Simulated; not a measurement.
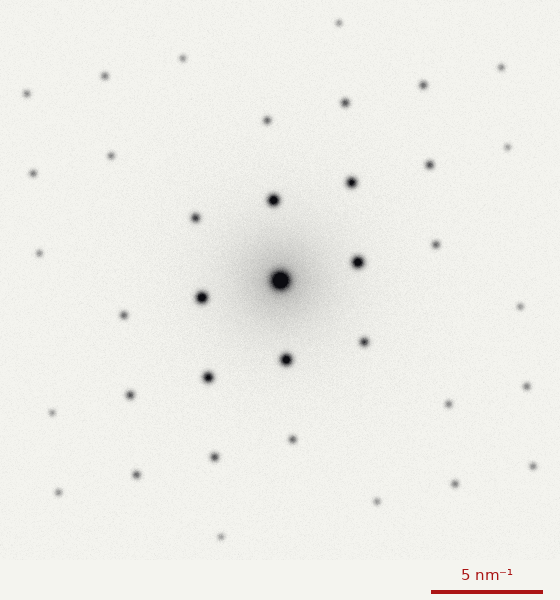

Computed electron diffraction pattern, 120 kV, single scattering only, B = 0.5 Å².

Candidate phases (model or computed cells):
A. B, space group P6_3/mmc (No. 194), a = 1.72 Å, c = 9.16 Å (hexagonal axes)
B. Pd, space group P6/mmm (No. 191), a = 4.506 Å, c = 2.673 Å (hexagonal axes)
C. Y, space group P6_3/mmc (No. 194), a = 3.659 Å, c = 5.667 Å (hexagonal axes)
D. Hf, space group P6/mmm (No. 191), a = 4.995 Å, c = 3.102 Å (hexagonal axes)

Question: Which candidate gives this pattern, and along which zone?

Answer: Candidate C (Y), along [211] or an equivalent direction. The spots form a centred rectangular net with both shortest vectors at d = 2.77 Å, 81.8° apart. They index as 0 1 -1 and -1 1 1; no zone of the other candidates with indices up to 3 has this net. Some points of the net are extinct or too weak to see.

Time and hardware: 4 timed runs behind this (inputs of 2 to 3 atoms) needed 7.8 s to 2.9 min of wall time each, on 1 to 4 threads of Intel Xeon Platinum 8259CL (Skylake/Cascade Lake), where recorded. Some hosts were shared, so the times are rough. The program was a development build.
